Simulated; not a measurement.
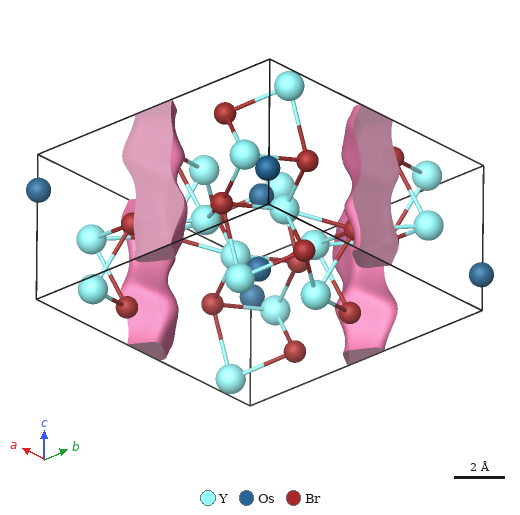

Crystal voids of Y4OsBr4 (C2/c, No. 15): the pink surface encloses the regions where the procrystal electron density, the sum of the densities of spherically averaged neutral Hartree-Fock atoms, is below 0.002 e/bohr³ (1×1×1 cells, view from a free direction). No self-consistent density enters. Pale faces close the region where the drawn box cuts it. From Rb on the atoms have core potentials, so only their outer electrons count.

Origin of the cell: coordinates from a relaxation with DFT, PBE, plane waves, PAW.

```cif
data_structure
_symmetry_space_group_name_H-M 'P 1'
_symmetry_Int_Tables_number 1
_cell_length_a 12.7905
_cell_length_b 12.6084
_cell_length_c 6.5717
_cell_angle_alpha 90.000
_cell_angle_beta 90.759
_cell_angle_gamma 90.000
_cell_volume 1059.72
loop_
_atom_site_label
_atom_site_type_symbol
_atom_site_fract_x
_atom_site_fract_y
_atom_site_fract_z
_atom_site_occupancy
Y1 Y 0.42507 0.67446 0.01020 1
Y2 Y 0.42507 0.32554 0.51020 1
Y3 Y 0.17261 0.07549 0.00904 1
Y4 Y 0.17261 0.92451 0.50904 1
Y5 Y 0.82739 0.92451 0.99096 1
Y6 Y 0.57493 0.67446 0.48980 1
Y7 Y 0.57493 0.32554 0.98980 1
Y8 Y 0.82739 0.07549 0.49096 1
Os1 Os 0.50000 0.50475 0.75000 1
Os2 Os 0.50000 0.49525 0.25000 1
Br1 Br 0.38215 0.80121 0.40978 1
Br2 Br 0.69908 0.88738 0.59252 1
Br3 Br 0.30092 0.88738 0.90748 1
Br4 Br 0.30092 0.11262 0.40748 1
Br5 Br 0.69908 0.11262 0.09252 1
Br6 Br 0.61785 0.19879 0.59022 1
Br7 Br 0.38215 0.19879 0.90978 1
Br8 Br 0.61785 0.80121 0.09022 1
Y9 Y 0.92507 0.17446 0.01020 1
Y10 Y 0.92507 0.82554 0.51020 1
Y11 Y 0.67261 0.57549 0.00904 1
Y12 Y 0.67261 0.42451 0.50904 1
Y13 Y 0.32739 0.42451 0.99096 1
Y14 Y 0.07493 0.17446 0.48980 1
Y15 Y 0.07493 0.82554 0.98980 1
Y16 Y 0.32739 0.57549 0.49096 1
Os3 Os 0.00000 0.00475 0.75000 1
Os4 Os 0.00000 0.99525 0.25000 1
Br9 Br 0.88215 0.30121 0.40978 1
Br10 Br 0.19908 0.38738 0.59252 1
Br11 Br 0.80092 0.38738 0.90748 1
Br12 Br 0.80092 0.61262 0.40748 1
Br13 Br 0.19908 0.61262 0.09252 1
Br14 Br 0.11785 0.69879 0.59022 1
Br15 Br 0.88215 0.69879 0.90978 1
Br16 Br 0.11785 0.30121 0.09022 1
```

What share of the cell is void by this measure?

Answer. The voids take about 4.7 % of the cell (50 Å³ of 1059.7 Å³) and are bounded by about 100 Å² of surface per cell.

Are the voids connected in the whole crystal?

Answer. Where they connect, they form one-dimensional channels along [001].

How low does the density fall, and where?

Answer. To about 0.00047 e/bohr³ near 0.00, 0.50, 0.25 (fractional), 3.1 Å from the nearest nucleus.

At what density do the voids first join through the crystal?

Answer. At about 0.00059 e/bohr³, as one-dimensional channels along [001].

Time and hardware: the PBE relaxation behind this (18 atoms in its input) took 49 s of wall time on one NVIDIA H100 GPU, with 4 threads of AMD EPYC 7R13 (Zen 3). The host was shared, and the program was a development build.
